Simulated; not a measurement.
The calculation's input:

```
crystal:
  lattice:
    - [2.9379988584, 0.0, 0.0]
    - [-1.4689994292, 2.5443816477, 0.0]
    - [0.0, 0.0, 2.883]
  atoms:
    - { symbol: Ta, position: [0.3221025679, 0.6442051359, 0.4831538519] }
    - { symbol: "N", position: [0.0, 0.0, 0.0] }
basis:
  ecutwfc: 650.0
kpoints:
  mp_grid: { grid: [18, 18, 16] }
hamiltonian:
  xc: lda
scf:
  occupations: { method: gaussian, width: 0.15 }
output:
  forces: true
  stress: true
  eigenvalues: true
  write_density: true
  write_potential: true
  elf: true
  volumetric_format: npy
```

Command:

```sh
dft run input.yaml --threads 1 --pin off --max-ram 2560MiB --backend cpu --events-out ev --progress --plain --runs-dir out
```

Below, planes, directions and counts refer to the conventional cell (a = 5.09 Å, b = 2.94 Å, c = 2.88 Å, α = 90.00°, β = 90.00°, γ = 90.00°).

Space group Cm; changed on purpose from its base cell (all Ta atoms moved +0.075 Å, as atom 1 towards its neighbour atom 2 (N) at 2.226 A); not relaxed (largest force 1.0 eV/Å); computed pressure about −11 GPa in this cell.

Method: DFT LDA, scalar-relativistic, plane waves, PAW.

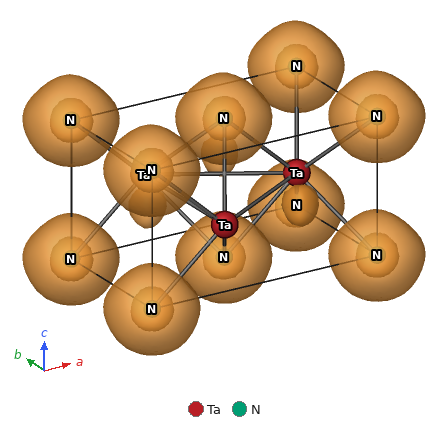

TaN. Isosurface of the electron localisation function at 0.65 (orange), seen at an oblique angle. Core shells and regions of very low density are left out. Sticks mark near contacts.

Where are the electrons localised?

Answer. At this value the surface marks out two regions wrapped around N (the valence shell of each) and two pockets between the atoms, centred on no nucleus (multi-centre or interstitial), counted in one cell of 4 atoms. Any copies at cell faces, edges or corners count once. Profiles from the grid: Ta–N (2.15 Å): the ELF peaks at about 0.80 in the valence shell of N, 0.6 Å from its nucleus, and is about 0.20 at the midpoint: no shared electron pair shows on this line. Ta–Ta (2.88 Å): the ELF is about 0.25 at the midpoint (no localised pair shows between them).

Metal or insulator at this level of theory?

Answer. It has no gap at the Fermi level in this calculation; for some compounds with open d or f shells that is a failure of the functional, or of the magnetic order tried, and not a property.

Time and hardware: the LDA single point behind this (2 atoms in its input) took 3 min (wall time) on one thread of Intel Xeon at 2.5 GHz (Skylake/Cascade Lake), with a peak memory of 1.1 GiB. The host was shared, so the time is rough. The program was a development build.
